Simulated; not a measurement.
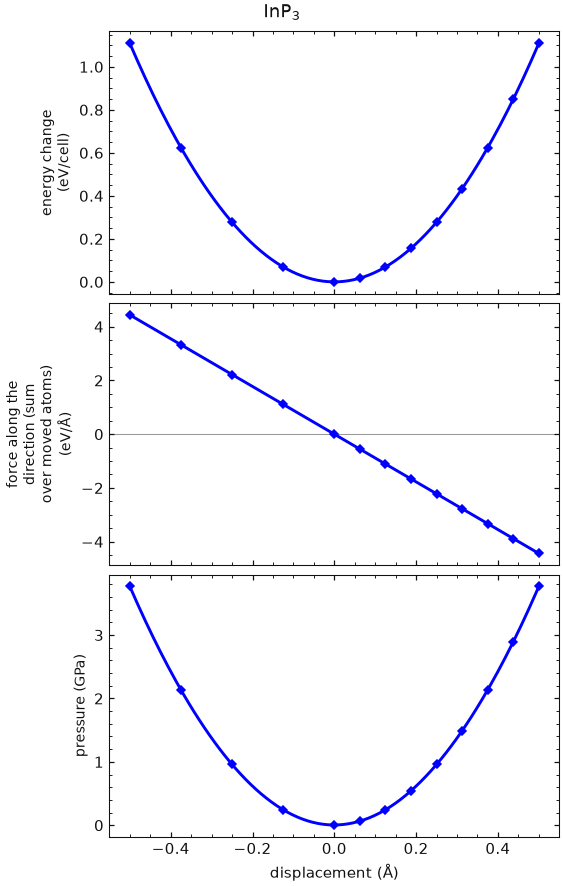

Energy change, force along the direction (sum over moved atoms) and pressure against displacement for InP₃, space group R-3m (No. 166).

The points at displacement −0.375, −0.125, 0.25 and 0.5 follow from computed ones by symmetry.

The energy rises on both sides of the starting structure, which is therefore a minimum along this path. The energy change is 1.11 eV/cell at displacement −0.5000 Å and 1.11 eV/cell at 0.5000 Å; the lowest computed point is at displacement 0.0000 Å (0.00 eV/cell), and no other minimum shows. The force along the direction (sum over moved atoms) falls from 4.44 eV/Å at displacement −0.5000 Å to −4.44 eV/Å at 0.5000 Å, and changes sign near 0.00 Å. The pressure goes from 3.767 GPa at displacement −0.5000 Å to 3.767 GPa at 0.5000 Å, not monotonically, with a low of 0.004 GPa at 0.0000 Å. The harmonic force constant k (E = k x²/2 near the start) is 8.87 eV/Å².

How it was computed, with an electronic-structure code: all atoms of one element of a crystal moved along a line, all else fixed, by plane-wave density functional theory with PAW datasets, free energies less that of the undisturbed cell, pressure positive in compression; scalar-relativistic. Level: PBEsol, no spin polarisation.

wave cutoff 420 eV; k mesh 6×6×6; occupations Gaussian; smearing width 0.15 eV; k shift (0, 0, 0) (mesh steps); start relaxed; moved element In; direction (0, 0, 1) (Cartesian unit vector).

Structure:
```
CELL_PARAMETERS angstrom
3.71499 2.14485 3.27938
-3.71499 2.14485 3.27938
0.00000 -4.28970 3.27938
ATOMIC_POSITIONS crystal
In 0.27328 0.27328 0.27328
In 0.72672 0.72672 0.72672
P 0.79471 0.24119 0.79471
P 0.79471 0.79471 0.24119
P 0.24119 0.79471 0.79471
P 0.20529 0.75881 0.20529
P 0.75881 0.20529 0.20529
P 0.20529 0.20529 0.75881
```

Timing: 9 of the runs behind this (PBEsol single point; inputs of 8 atoms) needed 5 to 10 s of wall time each (median 7.3 s), on 2 threads of Arm Neoverse V2. Launch command: `dft run input.yaml --threads 2 --pin off --max-ram 5120MiB --backend cpu --events-out ev --progress --plain --runs-dir out`. The hosts were shared with other jobs. The program was a development build.
